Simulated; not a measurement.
## Electronic structure of TaSi2 in real space

Input file:

```
crystal:
  lattice:
    - [4.758334394, 0.0, 0.0]
    - [-2.379167197, 4.1208384649, 0.0]
    - [0.0, 0.0, 6.5642066216]
  atoms:
    - { symbol: Ta, position: [0.5, 0.0, 0.5] }
    - { symbol: Ta, position: [0.5, 0.5, 0.8333333333] }
    - { symbol: Ta, position: [0.0, 0.5, 0.1666666667] }
    - { symbol: Si, position: [0.1596058648, 0.3192117297, 0.5] }
    - { symbol: Si, position: [0.8403941352, 0.1596058648, 0.8333333333] }
    - { symbol: Si, position: [0.6807882703, 0.8403941352, 0.1666666667] }
    - { symbol: Si, position: [0.8403941352, 0.6807882703, 0.5] }
    - { symbol: Si, position: [0.1596058648, 0.8403941352, 0.8333333333] }
    - { symbol: Si, position: [0.3192117297, 0.1596058648, 0.1666666667] }
basis:
  ecutwfc: 420
kpoints:
  mp_grid: { grid: [12, 12, 6] }
hamiltonian:
  xc: pbesol
scf:
  occupations: { method: gaussian, width: 0.1 }
output:
  forces: true
  stress: true
  eigenvalues: true
  write_density: true
  write_potential: true
  elf: true
  volumetric_format: npy
relax:
  adjacent_minimum: "off"
  f_tol: 0.005
  max_steps: 80
  cell: { stress_tol: 0.05 }
```

Command:

```sh
dft run input.yaml --threads 2 --pin off --max-ram 5120MiB --backend cpu --events-out ev --progress --plain --runs-dir out
```

Below, planes, directions and counts refer to the conventional cell (a = 4.76 Å, b = 4.76 Å, c = 6.56 Å, α = 90.00°, β = 90.00°, γ = 120.00°).

The fields are those of the run's last geometry, not of the input's.

Space group P6₂22; computed without spin polarisation.

All numbers below come from DFT PBEsol, scalar-relativistic, plane waves, PAW.

Core electrons are frozen (PAW), and the valence fields are smoothed inside the atomic spheres.

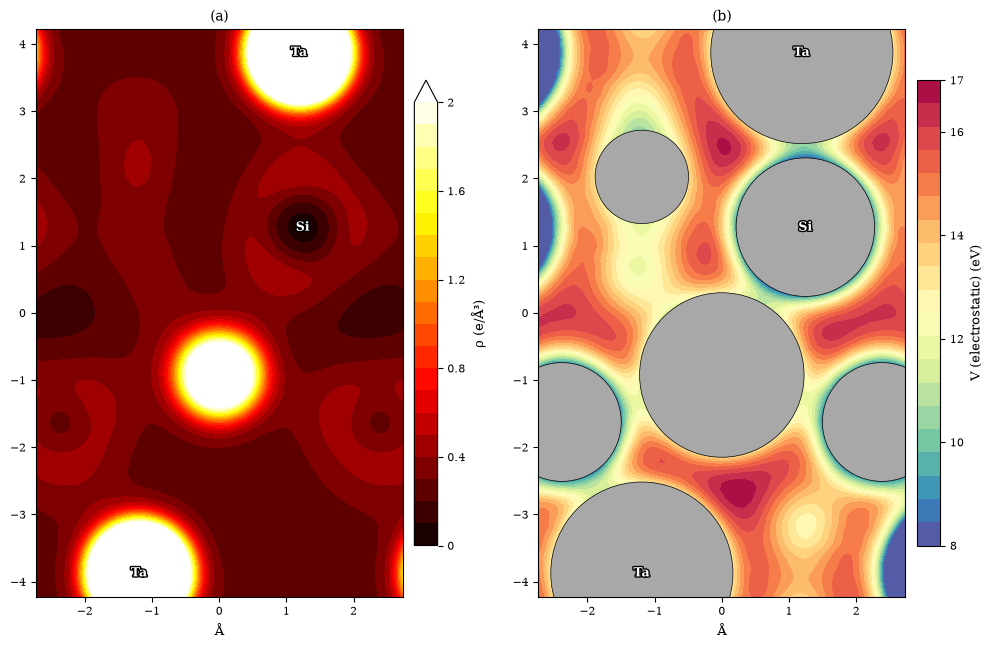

Figure 1. (a) valence electron density; (b) electrostatic potential (local pseudopotential plus Hartree) felt by an electron on the (101) plane of the conventional cell. Grey discs cover the atomic cores in the potential map.

Interpret the plot.

Answer. The plane passes through Ta and Si nuclei.
Atoms just off the plane (Ta, 0.6 Å away and Si, 0.5 Å away) can leave unmarked features too.
Ta–Si (2.60 Å): the density is about 0.4 e/Å³ at the midpoint.
Between the atoms the lowest density in this plane is 0.16 e/Å³.
Outside the cores the potential energy rises away from the atoms and is highest about 1.6 Å from the nearest atoms; its zero is arbitrary.

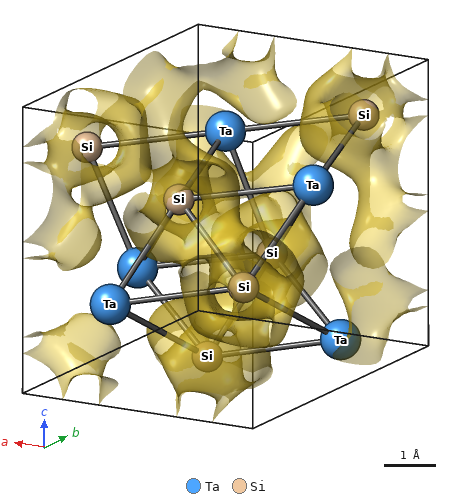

Figure 2. Isosurface of the electron localisation function at 0.6 (yellow), seen at an oblique angle. Core shells and regions of very low density are left out. Sticks mark near contacts.

Describe the localisation domains.

Answer. The surface consists of channels that run through the cell in one direction, counted in one cell of 9 atoms. Regions shared between cells count once.


Si–Si (2.55 Å): the ELF peaks at about 0.75 between the atoms. Ta–Si (2.60 Å): the ELF peaks at about 0.75 in the valence shell of Si, 0.9 Å from its nucleus, and is about 0.40 at the midpoint.

Does the calculation make it a metal, or give it a gap?

Answer. It has no gap at the Fermi level at this level of theory.
